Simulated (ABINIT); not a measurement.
## ScS: projected density-of-states run (part 2 of 2)

The same run, continued: ScS (Fm-3m, 2 atoms in the cell); Kohn-Sham DFT of a periodic cell, LDA, DFT+U, JTH PAW PBE v2.0, no spin polarisation (ABINIT 10.8.3); cutoff 544.23 eV, 9×9×9 k-mesh, fermi-dirac of 0.02 eV. The structure derives from an entry of the Crystallography Open Database.

Geometry of the input (Å; fractional positions):
```
0.0000  2.5830  2.5830
2.5830  0.0000  2.5830
2.5830  2.5830  0.0000
Sc 0.5000  0.5000  0.5000
S  0.0000  0.0000  0.0000
```

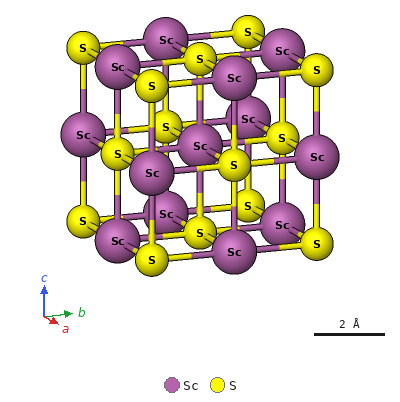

**Figure 1.** The structure (ball-and-stick view of the cell 4 times as large as that of the calculation, set on its symmetry axes, seen slightly off an axis).

The program's output, continued
```
--- !ResultsGS
iteration_state: {dtset: 1, }
comment   : Summary of ground state results
lattice_vectors:
- [  0.0000000,   4.8811626,   4.8811626, ]
- [  4.8811626,   0.0000000,   4.8811626, ]
- [  4.8811626,   4.8811626,   0.0000000, ]
lattice_lengths: [   6.90301,    6.90301,    6.90301, ]
lattice_angles: [ 60.000,  60.000,  60.000, ] # degrees, (23, 13, 12)
lattice_volume:   2.3259470E+02
convergence: {deltae:  1.317E-11, res2:  7.771E-10, residm:  2.274E-04, diffor: null, }
etotal    :  -5.75768750E+01
entropy   :   0.00000000E+00
fermie    :   3.64010118E-01
cartesian_stress_tensor: # hartree/bohr^3
- [  1.37845804E-04,   0.00000000E+00,   0.00000000E+00, ]
- [  0.00000000E+00,   1.37845804E-04,   0.00000000E+00, ]
- [  0.00000000E+00,   0.00000000E+00,   1.37845804E-04, ]
pressure_GPa:  -4.0556E+00
xred      :
- [  5.0000E-01,   5.0000E-01,   5.0000E-01, Sc]
- [  0.0000E+00,   0.0000E+00,   0.0000E+00,  S]
cartesian_forces: # hartree/bohr
- [ -0.00000000E+00,  -0.00000000E+00,  -0.00000000E+00, ]
- [ -0.00000000E+00,  -0.00000000E+00,  -0.00000000E+00, ]
force_length_stats: {min:   0.00000000E+00, max:   0.00000000E+00, mean:   0.00000000E+00, }
...

 Integrated electronic density in atomic spheres:
 ------------------------------------------------
 Atom  Sphere_radius  Integrated_density
    1        2.41051          9.28748396
    2        1.90380          3.64391773

 ---------- DFT+U DATA ---------------------------------------------------

 ====== For Atom     1, occupations for correlated orbitals. lpawu =   2

 == Occupation matrix for correlated orbitals:

 Up component only...
     0.10948    0.00000    0.00000    0.00000    0.00000
     0.00000    0.10948    0.00000    0.00000    0.00000
     0.00000    0.00000    0.10329    0.00000    0.00000
     0.00000    0.00000    0.00000    0.10948    0.00000
     0.00000    0.00000    0.00000    0.00000    0.10329

================================================================================

 ----iterations are completed or convergence reached----

 Mean square residual over all n,k,spin=   82.783E-08; max=  22.739E-05
 reduced coordinates (array xred) for    2 atoms
       0.500000000000      0.500000000000      0.500000000000
       0.000000000000      0.000000000000      0.000000000000
 rms dE/dt=  0.0000E+00; max dE/dt=  0.0000E+00; dE/dt below (all hartree)
    1       0.000000000000      0.000000000000      0.000000000000
    2       0.000000000000      0.000000000000      0.000000000000

 cartesian coordinates (angstrom) at end:
    1      2.58299999831385     2.58299999831385     2.58299999831385
    2      0.00000000000000     0.00000000000000     0.00000000000000

 cartesian forces (hartree/bohr) at end:
    1     -0.00000000000000    -0.00000000000000    -0.00000000000000
    2     -0.00000000000000    -0.00000000000000    -0.00000000000000
 frms,max,avg= 0.0000000E+00 0.0000000E+00   0.000E+00  0.000E+00  0.000E+00 h/b

 cartesian forces (eV/Angstrom) at end:
    1     -0.00000000000000    -0.00000000000000    -0.00000000000000
    2     -0.00000000000000    -0.00000000000000    -0.00000000000000
 frms,max,avg= 0.0000000E+00 0.0000000E+00   0.000E+00  0.000E+00  0.000E+00 e/A
 length scales=  6.903006320700  6.903006320700  6.903006320700 bohr
              =  3.652913629156  3.652913629156  3.652913629156 angstroms
 Fermi (or HOMO) energy (eV) =   9.90522   Average Vxc (eV)= -11.01445
 Eigenvalues (   eV  ) for nkpt=  35  k points:
 kpt#   1, nband= 13, wtk=  0.00137, kpt=  0.0000  0.0000  0.0000 (reduced coord)
 -39.85531  -18.72767  -18.72767  -18.72767   -5.55787    7.03257    7.03257    7.03257
   9.57140    9.57140    9.57140   10.08574   10.08574
 prteigrs : prtvol=0 or 1, do not print more k-points.

--- !EnergyTerms
iteration_state     : {dtset: 1, }
comment             : Components of total free energy in Hartree
kinetic             :  1.11791252241825E+01
hartree             :  1.15005169735362E+01
xc                  : -6.92678102039482E+00
Ewald energy        : -4.42347531082345E+01
psp_core            :  1.38285871622264E+00
local_psp           : -4.05337615113941E+01
PAW spherical_terms :  1.00559695750329E+01
internal            : -5.75768251510493E+01
'-kT*entropy'       : -5.05012490006186E-05
total_energy        : -5.75768756522983E+01
total_energy_eV     : -1.56674660221151E+03
...

--- !EnergyTermsDC
iteration_state     : {dtset: 1, }
comment             : '"Double-counting" decomposition of free energy'
band_energy         : -6.03542865892927E+00
Ewald energy        : -4.42347531082345E+01
psp_core            :  1.38285871622264E+00
xc_dc               : -1.05525458707328E+01
PAW spherical_terms :  1.86304438397813E+00
internal            : -5.75768245376959E+01
'-kT*entropy'       : -5.05012490006186E-05
total_energy_dc     : -5.75768750389449E+01
total_energy_dc_eV  : -1.56674658552131E+03
...

--- !EnergyTermsWithPAWCore
iteration_state     : {dtset: 1, }
comment             : 'Components of total free energy, including PAW core contributions'
Total energy        : -1.16065742645766E+03
Total energy DC     : -1.16065742584431E+03
Total energy (eV)   : -3.15830975306056E+04
Total energy DC (eV): -3.15830975139154E+04
...

 Cartesian components of stress tensor (hartree/bohr^3)
  sigma(1 1)=  1.37845804E-04  sigma(3 2)=  0.00000000E+00
  sigma(2 2)=  1.37845804E-04  sigma(3 1)=  0.00000000E+00
  sigma(3 3)=  1.37845804E-04  sigma(2 1)=  0.00000000E+00

-Cartesian components of stress tensor (GPa)         [Pressure= -4.0556E+00 GPa]
- sigma(1 1)=  4.05556357E+00  sigma(3 2)=  0.00000000E+00
- sigma(2 2)=  4.05556357E+00  sigma(3 1)=  0.00000000E+00
- sigma(3 3)=  4.05556357E+00  sigma(2 1)=  0.00000000E+00

================================================================================
== DATASET  2 ==================================================================

--- !DatasetInfo
iteration_state: {dtset: 2, }
dimensions: {natom: 2, nkpt: 84, mband: 15, nsppol: 1, nspinor: 1, nspden: 1, mpw: 1010, }
cutoff_energies: {ecut:  20.0, pawecutdg:  40.0, }
electrons: {nelect:   1.70000000E+01, charge:   0.00000000E+00, occopt:   3.00000000E+00, tsmear:   7.34986444E-04, }
meta: {optdriver: 0, ionmov: 0, optcell: 0, iscf: -3, paral_kgb: 0, }
...

 mkfilename : getden/=0, take file _DEN from output of DATASET   1.

 Exchange-correlation functional for the present dataset will be:
  LDA: Perdew-Wang 92 LSD fit to Ceperley-Alder data - ixc=7
  J.P.Perdew and Y.Wang, PRB 45, 13244 (1992)

 Real(R)+Recip(G) space primitive vectors, cartesian coordinates (Bohr,Bohr^-1):
 R(1)=  0.0000000  4.8811626  4.8811626  G(1)= -0.1024346  0.1024346  0.1024346
 R(2)=  4.8811626  0.0000000  4.8811626  G(2)=  0.1024346 -0.1024346  0.1024346
 R(3)=  4.8811626  4.8811626  0.0000000  G(3)=  0.1024346  0.1024346 -0.1024346
 Unit cell volume ucvol=  2.3259470E+02 bohr^3
 Angles (23,13,12)=  6.00000000E+01  6.00000000E+01  6.00000000E+01 degrees

 Coarse grid specifications (used for wave-functions):

 getcut: wavevector=  0.0000  0.0000  0.0000  ngfft=  30  30  30
         ecut(hartree)=     20.000   => boxcut(ratio)=   2.16115

 Fine grid specifications (used for densities):

 getcut: wavevector=  0.0000  0.0000  0.0000  ngfft=  40  40  40
         ecut(hartree)=     40.000   => boxcut(ratio)=   2.03529
--------------------------------------------------------------------------------

 ******************************************
 DFT+U Method used: AMF
 ******************************************

================================================================================

--- !BeginCycle
iteration_state: {dtset: 2, }
solver: {iscf: -3, nstep: 100, nline: 4, wfoptalg: 10, }
tolerances: {tolwfr: 1.00E-10, }
...

     iter   Etot(hartree)      deltaE(h)  residm     vres2
 Non-SCF case, kpt    1 (  0.00000  0.00000  0.00000), residuals and eigenvalues=
  3.25E-11  2.29E-11  3.39E-11  6.90E-11  9.87E-11  4.48E-11  6.24E-11  6.05E-11
  1.89E-11  4.62E-11  7.12E-11  3.74E-11  3.30E-11  2.34E-11  1.04E-05
 -1.4647E+00 -6.8823E-01 -6.8823E-01 -6.8823E-01 -2.0425E-01  2.5844E-01
  2.5844E-01  2.5844E-01  3.5174E-01  3.5174E-01  3.5174E-01  3.7064E-01
  3.7064E-01  4.6004E-01  6.8400E-01
 prteigrs : prtvol=0 or 1, do not print more k-points.

--- !ResultsGS
iteration_state: {dtset: 2, }
comment   : Summary of ground state results
lattice_vectors:
- [  0.0000000,   4.8811626,   4.8811626, ]
- [  4.8811626,   0.0000000,   4.8811626, ]
- [  4.8811626,   4.8811626,   0.0000000, ]
lattice_lengths: [   6.90301,    6.90301,    6.90301, ]
lattice_angles: [ 60.000,  60.000,  60.000, ] # degrees, (23, 13, 12)
lattice_volume:   2.3259470E+02
convergence: {deltae:  0.000E+00, res2:  0.000E+00, residm:  9.996E-11, diffor:  0.000E+00, }
etotal    :  -5.75768750E+01
entropy   :   0.00000000E+00
fermie    :   3.65866879E-01
cartesian_stress_tensor: null
pressure_GPa: null
xred      :
- [  5.0000E-01,   5.0000E-01,   5.0000E-01, Sc]
- [  0.0000E+00,   0.0000E+00,   0.0000E+00,  S]
cartesian_forces: null
force_length_stats: {min: null, max: null, mean: null, }
...

 Integrated electronic density in atomic spheres:
 ------------------------------------------------
 Atom  Sphere_radius  Integrated_density
    1        2.41051          9.28688290
    2        1.90380          3.64541148

 ---------- DFT+U DATA ---------------------------------------------------

 ====== For Atom     1, occupations for correlated orbitals. lpawu =   2

 == Occupation matrix for correlated orbitals:

 Up component only...
     0.10960    0.00000    0.00000    0.00000    0.00000
     0.00000    0.10960    0.00000    0.00000    0.00000
     0.00000    0.00000    0.10303    0.00000    0.00000
     0.00000    0.00000    0.00000    0.10960    0.00000
     0.00000    0.00000    0.00000    0.00000    0.10303

================================================================================

 ----iterations are completed or convergence reached----

 Mean square residual over all n,k,spin=   54.465E-12; max=  99.960E-12
 reduced coordinates (array xred) for    2 atoms
       0.500000000000      0.500000000000      0.500000000000
       0.000000000000      0.000000000000      0.000000000000

 cartesian coordinates (angstrom) at end:
    1      2.58299999831385     2.58299999831385     2.58299999831385
    2      0.00000000000000     0.00000000000000     0.00000000000000
 length scales=  6.903006320700  6.903006320700  6.903006320700 bohr
              =  3.652913629156  3.652913629156  3.652913629156 angstroms
 Eigenvalues (   eV  ) for nkpt=  84  k points:
 kpt#   1, nband= 15, wtk=  0.00046, kpt=  0.0000  0.0000  0.0000 (reduced coord)
 -39.85530  -18.72767  -18.72767  -18.72767   -5.55790    7.03255    7.03255    7.03255
   9.57141    9.57141    9.57141   10.08575   10.08575   12.51835   18.61248
 prteigrs : prtvol=0 or 1, do not print more k-points.

--- !EnergyTerms
iteration_state     : {dtset: 2, }
comment             : Components of total free energy in Hartree
kinetic             :  1.11808093845127E+01
hartree             :  1.15005123361675E+01
xc                  : -6.92678001058450E+00
Ewald energy        : -4.42347531082345E+01
psp_core            :  1.38285871622264E+00
local_psp           : -4.05337454125360E+01
PAW spherical_terms :  1.00559577170932E+01
internal            : -5.75751403773590E+01
'-kT*entropy'       : -7.00874687569920E-05
total_energy        : -5.75752104648277E+01
total_energy_eV     : -1.56670129015207E+03
...

--- !EnergyTermsDC
iteration_state     : {dtset: 2, }
comment             : '"Double-counting" decomposition of free energy'
band_energy         : -6.03515686770562E+00
Ewald energy        : -4.42347531082345E+01
psp_core            :  1.38285871622264E+00
xc_dc               : -1.05525412635511E+01
PAW spherical_terms :  1.86304330951545E+00
internal            : -5.75765492137532E+01
'-kT*entropy'       : -7.00874687569920E-05
total_energy_dc     : -5.75766193012219E+01
total_energy_dc_eV  : -1.56673962654336E+03
...

--- !EnergyTermsWithPAWCore
iteration_state     : {dtset: 2, }
comment             : 'Components of total free energy, including PAW core contributions'
Total energy        : -1.16065576127019E+03
Total energy DC     : -1.16065717010658E+03
Total energy (eV)   : -3.15830522185462E+04
Total energy DC (eV): -3.15830905549375E+04
...

== END DATASET(S) ==============================================================
================================================================================

 -outvars: echo values of variables after computation  --------
            acell      6.9030063207E+00  6.9030063207E+00  6.9030063207E+00 Bohr
           etotal1    -5.7576875039E+01
           etotal2    -5.7576875039E+01
            fcart1    -0.0000000000E+00 -0.0000000000E+00 -0.0000000000E+00
                      -0.0000000000E+00 -0.0000000000E+00 -0.0000000000E+00
            rprim      0.0000000000E+00  7.0710678120E-01  7.0710678120E-01
                       7.0710678120E-01  0.0000000000E+00  7.0710678120E-01
                       7.0710678120E-01  7.0710678120E-01  0.0000000000E+00
           strten1     1.3784580410E-04  1.3784580410E-04  1.3784580410E-04
                       0.0000000000E+00  0.0000000000E+00  0.0000000000E+00
           xangst      2.5829999983E+00  2.5829999983E+00  2.5829999983E+00
                       0.0000000000E+00  0.0000000000E+00  0.0000000000E+00
             xred      5.0000000000E-01  5.0000000000E-01  5.0000000000E-01
                       0.0000000000E+00  0.0000000000E+00  0.0000000000E+00
 Calculation completed.
```

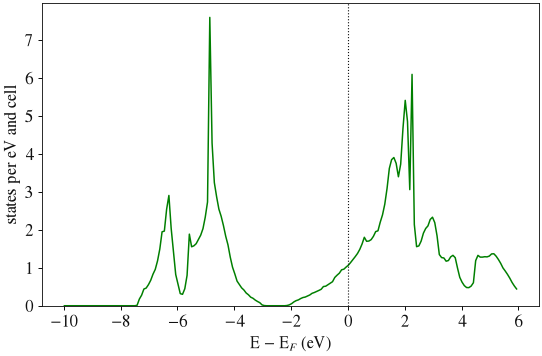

**Figure 2.** Density of states from the levels on the mesh of the run, whose fine structure reflects that mesh, with energies from the Fermi level of the run. At the top of the window the curve may fall because the computed bands end.

Summary

| quantity | value |
| --- | --- |
| outcome | converged |
| space group (tolerance 0.01 Å) | Fm-3m (225) |
| electrons treated | 17 |
| free energy | −1566.7466 eV |
| Fermi energy | 9.905 eV |
| gap on the k-point mesh | none (metallic) |
| pressure | −4.06 GPa |
| largest force (length of the vector) | under 0.001 eV/Å |

The cell holds an odd number of electrons but the run has no spin polarisation.

Hardware used: one thread of Arm Neoverse V2. The host was shared with other jobs.
